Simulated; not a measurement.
A periodic structure is given below.

```cif
data_structure
_symmetry_space_group_name_H-M 'P 1'
_symmetry_Int_Tables_number 1
_cell_length_a 3.1859
_cell_length_b 3.1859
_cell_length_c 5.2247
_cell_angle_alpha 90.000
_cell_angle_beta 90.000
_cell_angle_gamma 120.000
_cell_volume 45.93
loop_
_atom_site_label
_atom_site_type_symbol
_atom_site_fract_x
_atom_site_fract_y
_atom_site_fract_z
_atom_site_occupancy
In1 In 0.00000 0.00000 0.99711 1
Ga1 Ga 0.66667 0.33333 0.49592 1
N1 N 0.66667 0.33333 0.14601 1
N2 N 0.00000 0.00000 0.60256 1
```

Give a crystallographic description of this input.

Chemical formula InGaN$_{2}$. It is primitive hexagonal, space group P3m1 (No. 156). Atoms per cell: 4 (1 In, 1 Ga, 2 N). The polyhedra are InN4 tetrahedra; they share corners. Each In atom has four N in a tetrahedral arrangement at 2.00 to 2.06 Å around it. About every Ga there are four N in a tetrahedral arrangement at 1.83 to 1.92 Å. N takes two kinds of site: 1c with three In and one Ga in a distorted tetrahedral arrangement (2.00 Å to In, 1.83 Å to Ga); 1a with three Ga and one In in a distorted tetrahedral arrangement (1.92 Å to Ga, 2.06 Å to In). The bonds build a three-dimensional framework.

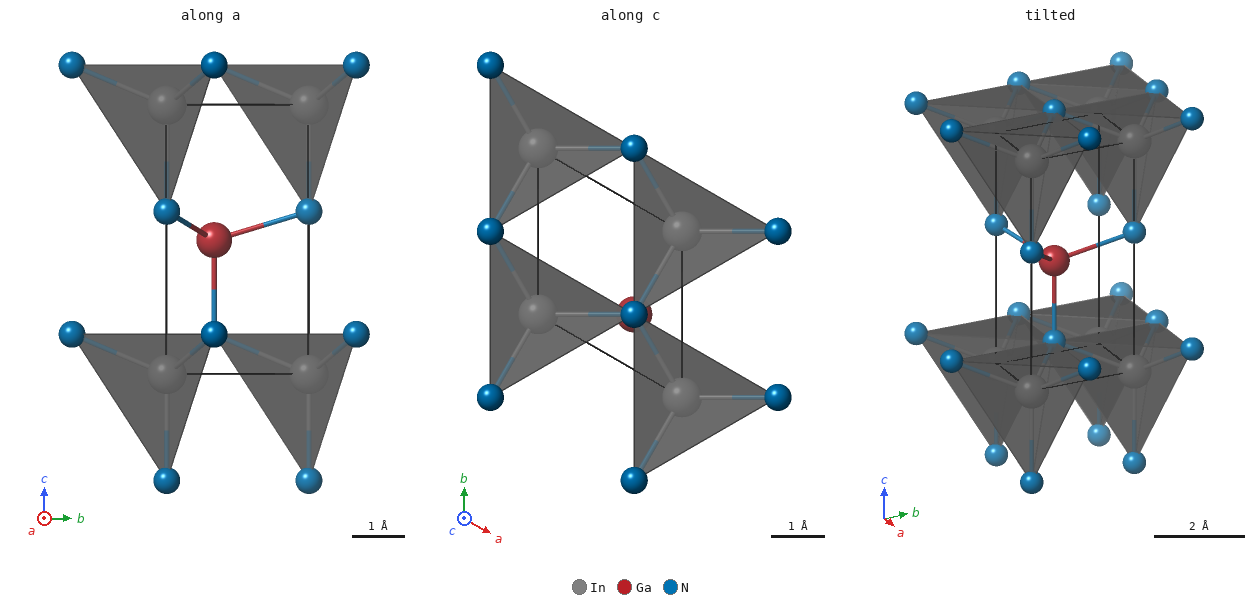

Drawn in the polyhedral manner and seen along the a axis, along the c axis and slightly off an axis. The wireframe shows the conventional unit cell. Some neighbours outside the box are added. Colours: indium grey, gallium red, nitrogen blue.

Provenance: a structure listed in the Materials Project. The cell was then strained or its atoms displaced on purpose. The program was used for an electronic-structure calculation on it.

At this level of theory the run's own cell isn't at rest (compressed, at 34 GPa and force components up to 0.6 eV/Å), so its distances can differ from those at equilibrium, the more so the softer the solid.

Time and hardware: the PBEsol single point behind this (4 atoms in its input) took 6.7 s on 2 threads of Arm Neoverse V1, with a peak memory of 0.41 GiB. The command was `dft run input.yaml --threads 2 --pin off --max-ram 5120MiB --backend cpu --events-out ev --progress --plain --runs-dir out`. The host was shared, and the program was a development build.
